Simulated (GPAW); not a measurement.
# MoP (P-6m2) in GPAW: Fermi surface with vdW-DF2

Aim: the Fermi surface of MoP with vdW-DF2.

Everything below comes from runs of GPAW 26.7.0. Logs are shortened: lines on timing, memory, paths and dates and some standing lists are left out, and cuts for length are marked. The log counts tension as positive stress, the text compression.

## Step 1: Starting point

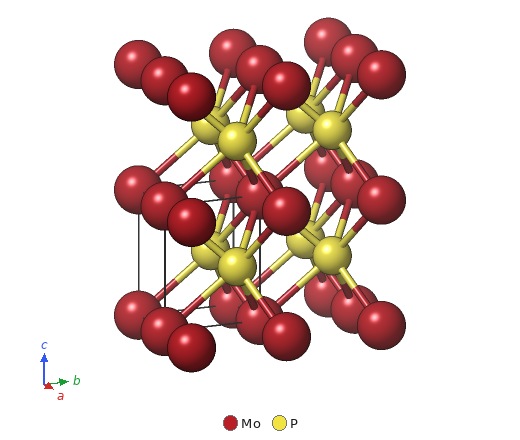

The structure, seen slightly off an axis (molybdenum red, phosphorus yellow).

## Step 2: Fermi surface, vdW-DF2

The input, run.py:

```python
import json
import numpy as np
from ase.dft.bandgap import bandgap
from ase.io import read, write
from gpaw import GPAW, PW

atoms = read('MoP.xyz')

calc = GPAW(mode=PW(510),
            xc={'name': 'vdW-DF2', 'backend': 'libvdwxc'},
            kpts={'size': (5, 5, 4), 'gamma': True},
            occupations={'name': 'fermi-dirac', 'width': 0.01},
            setups={'Mo': '6'},
            nbands=-11,
            convergence={'density': 1e-05, 'energy': 1e-05},
            maxiter=150,
            txt='gpaw.txt')
atoms.calc = calc
energy = atoms.get_potential_energy()
forces = atoms.get_forces()
calc.write('gs.gpw')
write('result.traj', atoms)
print(f'Energy: {energy:.6f} eV')
print('Forces (eV/A):')
print(forces.round(4))
print('Fermi level:', round(calc.get_fermi_level(), 4), 'eV')
print(f'Gap: {bandgap(calc)[0]:.4f} eV, direct: {bandgap(calc, direct=True)[0]:.4f} eV')

size = (8, 8, 6)
dense = calc.fixed_density(kpts={'size': size, 'gamma': True}, update_fermi_level=True,
                           convergence={'bands': 'CBM+2.0', 'eigenstates': 1e-7}, txt='dense.txt')
ef = dense.get_fermi_level()
index = np.round(dense.get_bz_k_points() * size).astype(int) % size
recip = 2 * np.pi * atoms.cell.reciprocal()
sheets = []
for s, e_kn in enumerate(dense.eigenvalues()):
    for n in range(e_kn.shape[1] - 2):
        if e_kn[:, n].min() < ef < e_kn[:, n].max():
            e = np.empty(size)
            e[tuple(index.T)] = e_kn[dense.get_bz_to_ibz_map(), n] - ef
            de = np.array([(np.roll(e, -1, c) - np.roll(e, 1, c)) * size[c] / 2 for c in range(3)])
            v = np.linalg.norm(np.einsum('vc,cxyz->vxyz', np.linalg.inv(recip), de), axis=0)
            w = np.exp(-(e / 0.1)**2) / (0.1 * np.pi**0.5)
            sheets.append({'spin': s, 'band': n, 'filled': (e < 0).mean(), 'dos': w.mean(), 'bottom': e.min(), 'top': e.max(),
                           'velocity': (w * v).sum() / w.sum() * 1.519267e5, 'slice': e[:, :, 0].round(3).tolist()})
            print(f'spin {s} band {n}: filled share {sheets[-1]["filled"]:.3f}, from {e.min():.3f} to {e.max():.3f} eV,',
                  f'{w.mean():.3f} states/eV, mean velocity {sheets[-1]["velocity"]:.3e} m/s')
print('Fermi level on the dense mesh:', round(ef, 4), 'eV,', len(sheets), 'sheets')
json.dump({'ef': ef, 'sheets': sheets}, open('fermi.json', 'w'))
```

The input, MoP.xyz:

```xyz
2
Lattice="3.2230000000 0.0000000000 0.0000000000 -1.6115000000 2.7911998764 0.0000000000 0.0000000000 0.0000000000 3.1910000000" Properties=species:S:1:pos:R:3 pbc="T T T"
Mo     0.0000000000      0.0000000000      0.0000000000
P     -0.0000000002      1.8607999177      1.5955000000
```

Potentials or basis: GPAW PAW data sets (gpaw-data 1.2.1), other valence, pw.

The run is started by

```console
$ OMP_NUM_THREADS=1 python run.py
```

gpaw.txt:

```text
__  _  _
 | _ |_)|_||  |
 |__||  | ||/\| - 26.7.0

Input parameters:
  mode=PW(ecut=510.0),
  convergence={'density': 1e-05, 'energy': 1e-05},
  kpts=MonkhorstPack(size=(5, 5, 4), gamma=True),
  maxiter=150,
  nbands=-11,
  occupations=Occupations(name='fermi-dirac', width=0.01),
  setups={'Mo': '6'},
  xc=XC(name='vdW-DF2', backend='libvdwxc')

Diagonalizing LCAO Hamiltonian
Converting LCAO to pw mode

         P

       Mo

Atoms  # Å, Bohr magnetons
|   | symbol |         x |        y |        z |    initial magnetic moments |
|---|--------|-----------|----------|----------|-----------------------------|
| 0 |     Mo |  0.000000 | 0.000000 | 0.000000 | ( 0.0000,  0.0000,  0.0000) |
| 1 |      P | -0.000000 | 1.860800 | 1.595500 | ( 0.0000,  0.0000,  0.0000) |

Unit cell  # Å
| periodic |         x |        y |        z |  lengths |     angles |
|----------|-----------|----------|----------|----------|------------|
|      yes |  3.223000 | 0.000000 | 0.000000 | 3.223000 |  90.000000 |
|      yes | -1.611500 | 2.791200 | 0.000000 | 3.223000 |  90.000000 |
|      yes |  0.000000 | 0.000000 | 3.191000 | 3.191000 | 120.000000 |

Number of symmetries: 12
Symmetry operations  # r_c * U_cc + t_c -> r_c
|    | kind |            matrix            |
|----|------|------------------------------|
|  0 |  σ   |  1, 1, 0,  0,-1, 0,  0, 0, 1 |
|  1 |  C2  |  1, 1, 0,  0,-1, 0,  0, 0,-1 |
|  2 |  E   |  1, 0, 0,  0, 1, 0,  0, 0, 1 |
|  3 |  σ   |  1, 0, 0,  0, 1, 0,  0, 0,-1 |
|  4 |  C3  |  0, 1, 0, -1,-1, 0,  0, 0, 1 |
|  5 |  S3  |  0, 1, 0, -1,-1, 0,  0, 0,-1 |
|  6 |  σ   |  0,-1, 0, -1, 0, 0,  0, 0, 1 |
|  7 |  C2  |  0,-1, 0, -1, 0, 0,  0, 0,-1 |
|  8 |  σ   | -1, 0, 0,  1, 1, 0,  0, 0, 1 |
|  9 |  C2  | -1, 0, 0,  1, 1, 0,  0, 0,-1 |
| 10 |  C3  | -1,-1, 0,  1, 0, 0,  0, 0, 1 |
| 11 |  S3  | -1,-1, 0,  1, 0, 0,  0, 0,-1 |

BZ-sampling:
  Number of BZ points: 100
  Number of IBZ points: 15

  Monkhorst-Pack size: [5, 5, 4]
  Monkhorst-Pack shift: [0.0, 0.0, 0.125]

K-points  # in reciprocal-cell coordinates
|     |                                coordinates |     weight |
|-----|--------------------------------------------|------------|
|   0 | (  0.00000000,   0.00000000,   0.00000000) | 0.01000000 |
|   1 | (  0.00000000,   0.00000000,   0.25000000) | 0.02000000 |
|   2 | (  0.00000000,   0.00000000,   0.50000000) | 0.01000000 |
|   3 | (  0.20000000,   0.00000000,   0.00000000) | 0.06000000 |
|   4 | (  0.20000000,   0.00000000,   0.25000000) | 0.12000000 |
|   5 | (  0.20000000,   0.00000000,   0.50000000) | 0.06000000 |
|   6 | (  0.40000000,  -0.20000000,   0.00000000) | 0.06000000 |
|   7 | (  0.40000000,  -0.20000000,   0.25000000) | 0.12000000 |
|   8 | (  0.40000000,  -0.20000000,   0.50000000) | 0.06000000 |
|   9 | (  0.40000000,   0.00000000,   0.00000000) | 0.06000000 |
| ... |                                            |            |
|  14 | (  0.40000000,   0.40000000,   0.50000000) | 0.06000000 |

Plane wave coefficients: 761
Cutoff: 510.0 eV

Spin-components: 1 (collinear spins)
Bands:           16
Projectors:      11
Spin-degeneracy: 2
Datatype:        complex128

Parallelization:
  kpt:    1
  domain: 1
  band:   1

Density:
  Valence electrons: 11.0
  Components: 1
  Grid points: [18 18 18]
  Charge: 0.0  # |e|

Potential:
  Grid points: [18 18 18]

species:
  Mo:
    name:    Molybdenum
    Z:       42.0
    valence: 6
    core:    36
    charge:  0.0  # [|e|]
    compensation charges:
      type: gauss
      rc: 0.42  # [Å]
      lmax: 2
    cutoffs:
      filter: 2.62  # [Å]
      core: 3.48  # [Å]
    projectors
    | kind |    occ | energy [eV] | rcut [Å] |
    |------|--------|-------------|----------|
    |   5s |  1.000 |      -4.084 |    1.482 |
    |   5p |  0.000 |      -1.044 |    1.482 |
    |   4d |  5.000 |      -3.754 |    1.323 |
    |    s |        |      23.128 |    1.482 |
    |    p |        |      26.167 |    1.482 |
    |    d |        |      23.458 |    1.323 |

    Using partial waves for Mo as LCAO basis

  P:
    name:    Phosphorus
    Z:       15.0
    valence: 5
    core:    10
    charge:  0.0  # [|e|]
    compensation charges:
      type: gauss
      rc: 0.30  # [Å]
      lmax: 2
    cutoffs:
      filter: 1.69  # [Å]
      core: 1.81  # [Å]
    projectors
    | kind |    occ | energy [eV] | rcut [Å] |
    |------|--------|-------------|----------|
    |   3s |  2.000 |     -13.968 |    0.953 |
    |   3p |  3.000 |      -5.506 |    0.953 |
    |    s |        |      13.244 |    0.953 |
    |    p |        |      21.705 |    0.953 |
    |    d |        |       0.000 |    0.953 |

    Using partial waves for P as LCAO basis

Reference energy: -119436.986301  # eV

eigensolver:
  PPCG
  Converge bands: occupied
  niter=2

density mixing:
  MSR1-Mixer
  Pratt-step length: 0.05
  Maximum mixing coefficient: 0.75
  Old densities: 10
  SVD Regularization: 0.005
  Good broyden scale: 1.0
  Trust region scale: 1.0
  Backstep threshold: 4.0
  History deletion threshold: 6.0
  Fourier metric: weight=20.0, sigma=0.015

occupation numbers:
  Fermi-Dirac:
    width: 0.0100  # eV

poisson solver:
  ecut: 4080.0  # eV

xc functional:
  name: vdW-DF2 with libvdwxc
  Mode: serial
  Semilocal: GGA_X_RPW86+LDA_C_PW with 2 nearest neighbor stencil
  Local blocksize: 36 x 36 x 36
  PAW datasets: PBE

convergence criteria:
- Maximum integral of absolute [dens]ity change: 1e-05 electrons / valence electron
- Maximum [total energy] change in last 3 cyles: 1e-05 eV / valence electron
- Maximum integral of absolute [eigenst]ate change: 4e-08 eV^2 / valence electron
maximum number of iterations: 150

SCF iterations
|iter     | |      energy | eigst |  dens |
|---------|-|-------------|-------|-------|
|iter:   1| | -133.308933 | +0.54 |       |
|iter:   2| | -132.990051 | -1.75 | -0.76 |
|iter:   3| | -132.021758 | -1.66 | -0.83 |
|iter:   4| | -131.987803 | -2.89 | -1.45 |
|iter:   5| | -131.982366 | -3.11 | -1.66 |
|iter:   6| | -131.982748 | -4.16 | -2.38 |
|iter:   7| | -131.982816 | -5.09 | -2.83 |
|iter:   8| | -131.982814c| -6.38 | -3.80 |
|iter:   9| | -131.982814c| -7.12 | -4.34 |
|iter:  10| | -131.982814c| -7.98c| -4.73 |
|iter:  11| | -131.982814c| -8.03c| -5.46c|

Converged in 11 steps
Energy contributions relative to reference atoms: (reference = -119436.986301)

Energy contributions:
  Kinetic:          19.369925
  Coulomb:         -21.217399
  Zero:              0.357216
  External:          0.000000
  Xc:             -130.491879
  Entropy:          -0.001355
  Spinorbit:         0.000000
  ----------------------------
  Free energy:    -131.983492
  Extrapolated:   -131.982814

dipole moment: (-6.371412, -6.943821, -9.107896)  # |e|*Ang

Fermi level: 11.868
Eigenvalues  # (at kpt = [0.000, 0.000, 0.000])
| band index |      eig [eV] | occ [0-2] |
|------------|---------------|-----------|
|          0 |        -2.052 |     2.000 |
|          1 |         7.838 |     2.000 |
|          2 |         8.488 |     2.000 |
|          3 |         8.489 |     2.000 |
|          4 |        11.121 |     2.000 |
|          5 |        12.044 |     0.000 |
|          6 |        12.044 |     0.000 |
|          7 |        15.896 |     0.000 |
|          8 |        15.896 |     0.000 |
|          9 |        17.839 |     0.000 |
|         10 |        20.945 |     0.000 |
|         11 |        20.945 |     0.000 |
|         12 |        21.033 |     0.000 |
|        ... |               |           |
|         15 |        30.183 |     0.000 |

No gap
No difference between direct/indirect transitions

Forces  # eV/Ang
|        x |       y |       z |
|----------|---------|---------|
|  0.00000 | 0.00000 | 0.00000 |  # Mo   0
| -0.00000 | 0.00000 | 0.00000 |  # P    1

# Writing to gs.gpw (mode='')
```

stdout:

```text
Energy: -131.982814 eV
Forces (eV/A):
[[ 0.  0.  0.]
 [-0.  0.  0.]]
Fermi level: 11.8682 eV
Gap: 0.0000 eV, direct: 0.0000 eV
spin 0 band 5: filled share 0.490, from -1.820 to 1.579 eV, 0.613 states/eV, mean velocity 5.563e+05 m/s
spin 0 band 6: filled share 0.005, from -0.745 to 3.082 eV, 0.004 states/eV, mean velocity 8.826e+02 m/s
Fermi level on the dense mesh: 11.9332 eV, 2 sheets
```

Run time: 12 s. Hardware: 1 thread of INTEL XEON PLATINUM 8581C at 2.10GHz (Emerald Rapids), shared host; peak memory 0.17 GiB.

Results:

| Property | Result |
| --- | --- |
| Free energy | -131.9835 eV |
| Band gap on the k mesh | none (metal or under the smearing width) |

Caveat: the k mesh is coarse (spacing up to 0.49 Å⁻¹), so the values aren't converged; the PAW data sets were made with another functional, which shifts forces and pressure a little.
